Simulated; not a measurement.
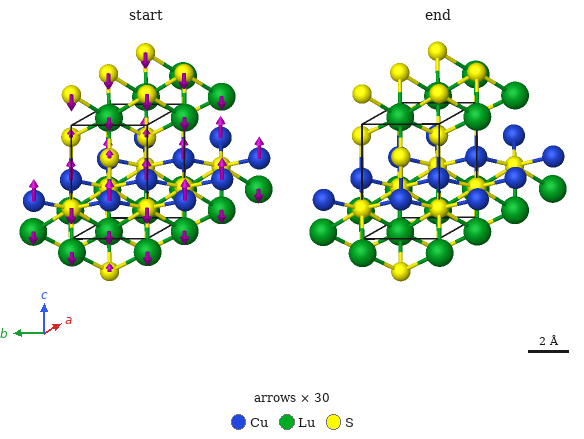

The structure of solid LuCuS$_{2}$ (set up in P3m1) before (left) and after (right) a relaxation, at one scale. The purple arrows give the displacements (the part carried along by the change of the cell is left out), 30 times their true length.

A ball-and-stick model of the cell of the calculation, repeated 2 × 1 × 1 with one cell outlined, seen from a free direction.

Level of theory: DFT PBE+U, scalar-relativistic, plane waves, PAW; settings changed.

Input
```yaml
crystal:
  lattice:
    - [3.84267669, 0.0, 0.0]
    - [-1.92133834, 3.32785563, 0.0]
    - [0.0, 0.0, 6.08595796]
  atoms:
    - { symbol: Cu, position: [0.6666666667, 0.3333333333, 0.3976766] }
    - { symbol: Lu, position: [0.3333333333, 0.6666666667, 0.0028656] }
    - { symbol: S, position: [0.6666666667, 0.3333333333, 0.77342986] }
    - { symbol: S, position: [0.0, 0.0, 0.26902794] }
basis:
  ecutwfc: "58.8 Ry"
kpoints:
  mp_grid: { grid: [9, 9, 4] }
hamiltonian:
  xc: pbe
  hubbard:
    sites: [{ species: Cu, l: d, u_eff: 2.5 }, { species: S, l: p, u_eff: 5.0 }]
scf:
  occupations: { method: gaussian, width: 0.02 }
  lower_state_search: light
output:
  forces: true
  eigenvalues: true
  stress: true
relax:
  adjacent_minimum: "off"
  f_tol: 0.005
  max_steps: 80
  cell: { stress_tol: 0.05 }
```

Command:
```bash
dft run input.yaml --threads 8 --pin off --max-ram 14336MiB --backend cpu --events-out ev --progress --plain --runs-dir out
```

What changed between the two?

The energy falls by 46.4 meV per cell of the calculation in 6 accepted moves (8 points after the start). Largest force component: 0.21 eV/Å at the start, under 0.0001 eV/Å at the end. The pressure goes from 3.48 to 0.00 GPa. The line search rejected the trial step at point 6 of the run. At 1 point the geometry stayed and the basis and grid were re-selected for the new cell (energy shift of less than 0.05 meV per cell of the calculation at most each time). Cu1 moves most relative to the cell: 0.039 Å along +c. Largest moves by element: Cu 0.039 Å, S 0.030 Å, Lu 0.025 Å. The drawn cell changes as follows: a = b 3.843 → 3.914 Å (+1.9 %), c 6.086 → 6.144 Å (+1.0 %); the volume changes by +4.8 %. Among the contacts that change: Cu1–S4 2.353 → 2.418 Å, Lu2–S4 2.747 → 2.786 Å, Lu2–S3 2.621 → 2.643 Å. The space group stays P3m1 (No. 156).

Cost: the run behind this (4 atoms in its input) took 21 s of wall time on 8 threads of Intel Xeon 6975P-C (Granite Rapids), with a peak memory of 1.1 GiB. The host was shared, so the time is rough. The program was a development build.
